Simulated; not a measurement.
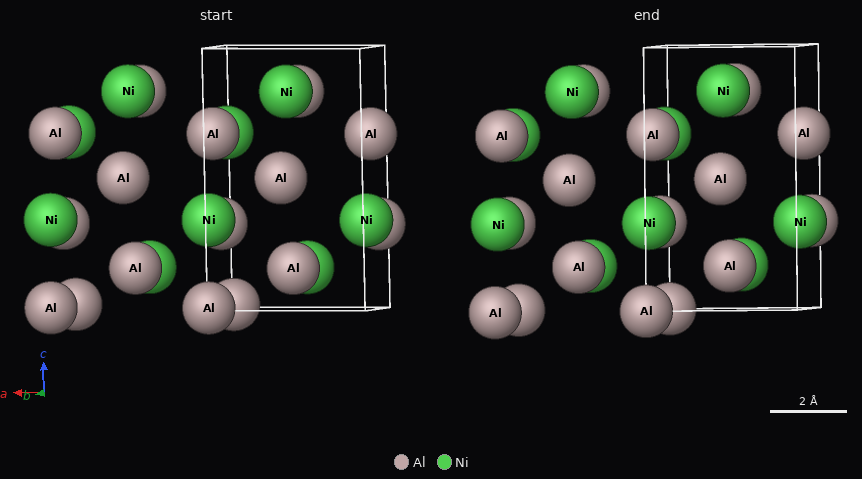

The structure of crystalline Al$_{3}$Ni$_{2}$ (set up in P1) (coarse preliminary run) before (left) and after (right) a relaxation, at one scale.

A spheres-only model of the cell of the calculation, repeated 2 × 1 × 1 with one cell outlined, seen from a free direction.

Computed with DFT PBE, scalar-relativistic, plane waves, PAW. Settings: plane-wave cutoff 420 eV; k-point mesh 6 × 4 × 4; occupations gaussian; smearing width 0.2 eV; no spin polarisation; cell and atoms relaxed; force threshold 0.025 eV/Å; at most 60 steps.

Question: What changed between the two?

Answer: After 2 accepted moves (3 points after the start) the energy has fallen by 53.0 meV per atom. The largest force component goes from 0.87 to 0.019 eV/Å. Pressure: −7.08 GPa at the start and −0.08 GPa at the end. The SCF was repeated once at an unchanged geometry on a basis and grid sized afresh for the cell, which shifted the energy by 0.3 meV per atom at most. The largest move relative to the cell is that of an Al atom, 0.11 Å along [−3 2 −1]. By element the largest moves are Al 0.11 Å, Ni 0.10 Å. The drawn cell changes as follows: a 4.235 → 4.059 Å (−4.2 %), b 5.030 → 4.884 Å (−2.9 %), c 6.983 → 7.017 Å (+0.5 %), α 90.5° → 90.0°, β 88.8° → 90.0°, γ 89.6° → 90.0°; the volume changes by −6.5 %. Some distances before and after: Ni–Ni 2.986 → 2.745 Å, Al–Ni 2.609 → 2.447 Å, Al–Al 3.063 → 2.910 Å, Al–Ni 2.590 → 2.437 Å. Within 0.06 Å the space group is P1 at the start and P-3m1 at the end; at a tighter tolerance it can be lower.

Limits of the set-up: an element that often carries a moment was run without spin polarisation.

Run time: the PBE cell relaxation behind this (10 atoms in its input) took 3.7 min of wall time on one thread of Arm Neoverse V1, with a peak memory of 0.56 GiB. The command was `dft run input.yaml --threads 1 --pin off --max-ram 2560MiB --backend cpu --events-out ev --progress --plain --runs-dir out`. The host was shared, and the program was a development build.
